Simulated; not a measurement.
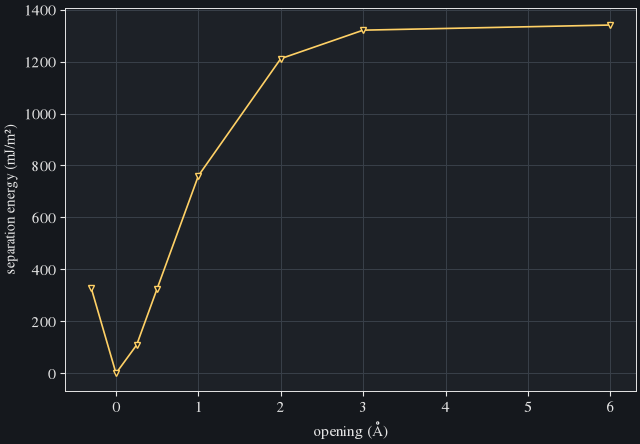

Plotted: separation energy against opening for Ge, space group Fmmm (No. 69).

Structure:
```yaml
crystal:
  lattice:
    - [-2.61207, -2.85111, 0.00000]
    - [2.61207, -2.85111, 0.00000]
    - [0.00000, 0.00000, 9.87338]
  atoms:
    - { symbol: Ge, position: [0.00000, 0.00000, 0.38817] }
    - { symbol: Ge, position: [0.50000, 0.50000, 0.88817] }
    - { symbol: Ge, position: [0.00000, 0.00000, 0.83553] }
    - { symbol: Ge, position: [0.50000, 0.50000, 0.33553] }
    - { symbol: Ge, position: [0.22726, 0.22726, 0.11185] }
    - { symbol: Ge, position: [0.72726, 0.72726, 0.61185] }
    - { symbol: Ge, position: [0.77274, 0.77274, 0.11185] }
    - { symbol: Ge, position: [0.27274, 0.27274, 0.61185] }
```

Computed with an electronic-structure code: rigid opening of a crystal across a plane by lengthening cell vector c along the normal, one cut a cell, unrelaxed, by plane-wave density functional theory with PAW datasets, free energies less that of the undisturbed cell; scalar-relativistic. Level: PBEsol, no spin polarisation.

wave cutoff 420 eV; k mesh 12×12×5; occupations Gaussian; smearing width 0.15 eV; k shift (0, 0, 0) (mesh steps); start relaxed; height of the cut 0 (fraction of cell vector c).

From this curve and the settings, what does the calculation give for the traction at the same points?

The traction goes from −25.12 GPa at opening −0.30 Å to 0.00 GPa at 6.00 Å, not monotonically, with a high of 9.37 GPa at 0.50 Å.

```csv
opening (Å),traction (GPa)
-0.30,-25.12
0.00,-0.22
0.25,7.48
0.50,9.37
1.00,7.35
2.00,2.24
3.00,0.38
6.00,0.00
```

Time and hardware: 8 of the runs behind this (PBEsol single point; inputs of 8 atoms) needed 28 s to 1.9 min of wall time each (median 57 s), on 2 threads of Arm Neoverse V2. Launch command: `dft run input.yaml --threads 2 --pin off --max-ram 5120MiB --backend cpu --events-out ev --progress --plain --runs-dir out`. The hosts were shared, and the program was a development build.
